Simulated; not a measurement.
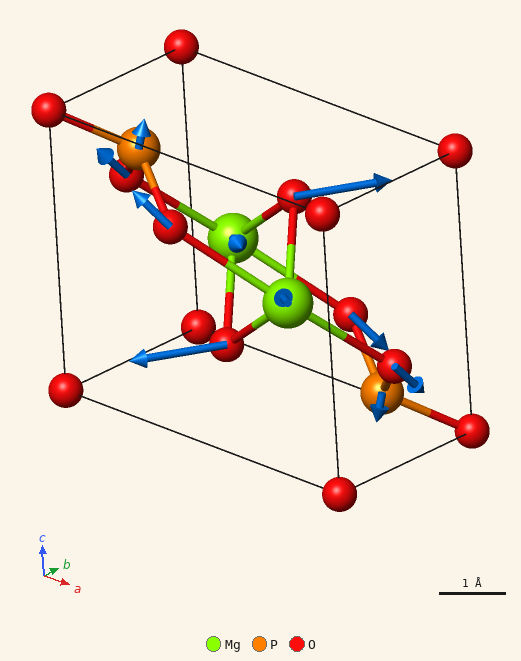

A relaxation of crystalline Mg$_{2}$P$_{2}$O$_{7}$ (built on the database type) (coarse preliminary run). The starting structure is drawn; blue arrows show the displacements (the part carried along by the change of the cell is left out), magnified 10 times.

A ball-and-stick model of the cell of the calculation, seen slightly off an axis.

Case: structure reported for this formula (C2/m, No. 12).

Level of theory: DFT PBE, scalar-relativistic, plane waves, PAW. Set-up: plane-wave cutoff 420 eV; k-point mesh 4 × 4 × 4; occupations gaussian; smearing width 0.1 eV; no spin polarisation; cell and atoms relaxed; force threshold 0.04 eV/Å; at most 70 steps.

Which element moves most?

Answer. Oxygen: up to 0.15 Å, against 0.05 Å for magnesium.

What happened in the run?

Answer. After 5 accepted moves (6 points after the start) the energy has fallen by 96.7 meV per atom. The largest force component goes from 3.8 to 0.012 eV/Å. Pressure: −1.69 GPa at the start and 0.31 GPa at the end. The SCF was repeated once at an unchanged geometry on a basis and grid sized afresh for the cell, which shifted the energy by 1.7 meV per atom at most. The largest moves relative to the cell, 0.15 Å, are those of O atoms. By element the largest moves are O 0.15 Å, Mg 0.05 Å, P 0.05 Å. The volume changes by +3.2 %, with a = b 5.260 → 5.318 Å (+1.1 %), c 4.510 → 4.552 Å (+0.9 %), α 98.6° → 98.5°, β 98.6° → 98.5°, γ 103.8° → 104.0°. Among the contacts that change: O–P 1.670 → 1.537 Å, Mg–O 2.191 → 2.280 Å, Mg–O 2.012 → 2.066 Å, Mg–O 2.039 → 2.076 Å. Among the angles between lasting bonds that change: O–Mg–O 149.2° → 156.2°, O–Mg–O 76.0° → 81.3°, Mg–O–Mg 104.0° → 98.7°. The space group stays C2/m (No. 12).

The PBE cell relaxation behind this (11 atoms in its input) took 84 s (wall time) on one thread of Arm Neoverse V1, with a peak memory of 0.41 GiB. The command was `dft run input.yaml --threads 1 --pin off --max-ram 2560MiB --backend cpu --events-out ev --progress --plain --runs-dir out`. The host was shared, so the time is rough. The program was a development build.
